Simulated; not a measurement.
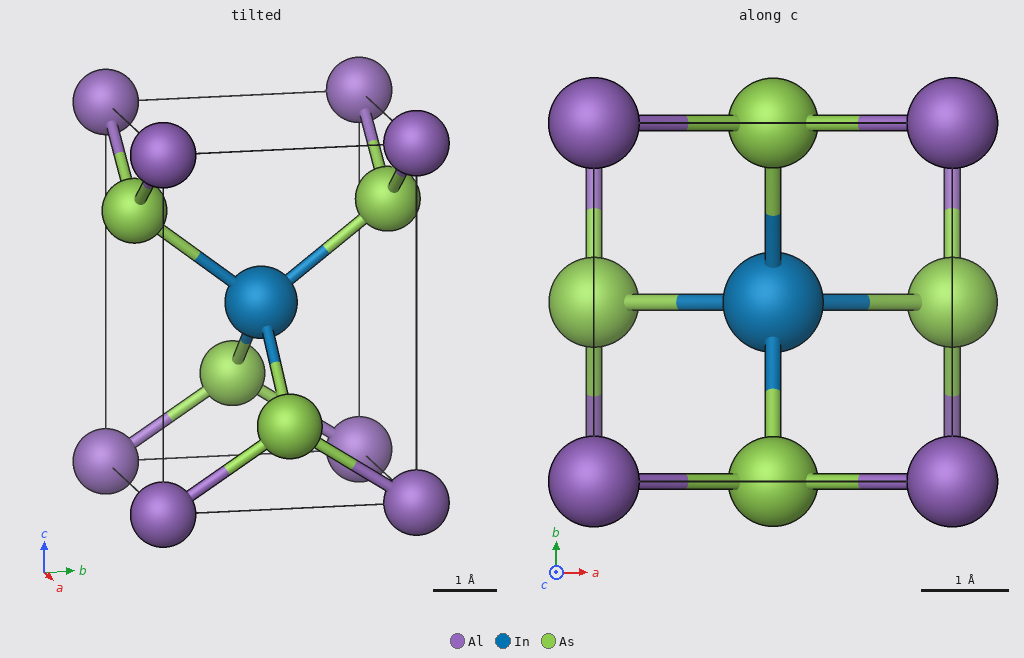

The figure gives a ball-and-stick picture of the atoms, viewed slightly off an axis and along the c axis. Thin lines show the conventional unit cell, with boundary atoms drawn in all their periodic places.

AlInAs2, space group P-4m2 (No. 115), a = 4.16 Å, b = 4.16 Å, c = 5.89 Å, α = 90.00°, β = 90.00°, γ = 90.00°.

The calculation: DFT r2SCAN, scalar-relativistic, plane waves, PAW, with a kinetic-energy cutoff of 500 eV, a 6×6×6 sampling of the Brillouin zone, Gaussian smearing of 0.02 eV, no spin polarisation.

Question: Does it come out as a metal, or with a gap?

Answer: A semiconductor at this level, with a gap of 1.19 eV.

Question: How far is the cell from zero pressure?

Answer: The computed pressure is 0.0 GPa, close to zero.

The cell started as a structure listed in the Materials Project, with elements exchanged, so it need not be a known form of the compound. Earlier steps of the study, as a rule a relaxation of our own, may have changed the cell and positions, so they can lie some per cent off the listed ones. A calculation with the program used it as input.

The run behind this (4 atoms in its input, 2 SCF iterations) took 34 s on one thread of virtual AMD Turin (Zen 5), with a peak memory of 0.6 GiB. Command: `dft run input.yaml --threads 1 --pin off --max-ram 2560MiB --backend cpu --events-out ev --progress --plain --runs-dir out`. The host was shared, and the program was a development build.
